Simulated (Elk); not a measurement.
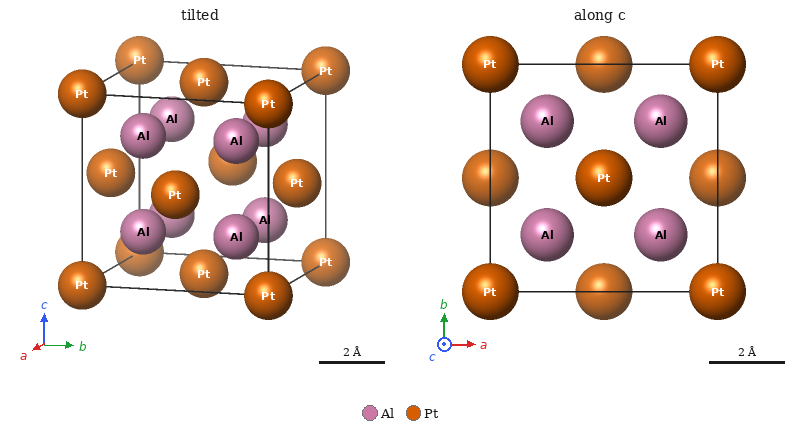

The crystal in a spheres-only representation, seen slightly off an axis and along the c axis. Lines trace the edges of the conventional unit cell. Cell: a = 6.064 Å, b = 6.064 Å, c = 6.064 Å, α = 90.00°, β = 90.00°, γ = 90.00°.

Summary of the structure:

- Chemical formula Al2Pt.
- The atoms follow space group Fm-3m (No. 225); the Bravais lattice is face-centred cubic.
- The structure is of the kind named fluorite (CaF₂ type).
- One cell contains 8 Al, 4 Pt, 12 atoms in all.
- The coordination shell of Al holds four Pt in a tetrahedral arrangement at about 2.6 Å. The neighbours of Pt are eight Al in a cubic arrangement at about 2.6 Å.

The model was built from a structure as deposited in the Crystallography Open Database. The cell was then strained or its atoms displaced on purpose. It was the input of a calculation with Elk.

Run time: the Elk run behind this (3 atoms in its input) needed 71 s of wall time on one thread of AMD EPYC 7R13 (Zen 3). The command was `OMP_NUM_THREADS=1 elk`. The host was shared with other jobs, which can slow a run.
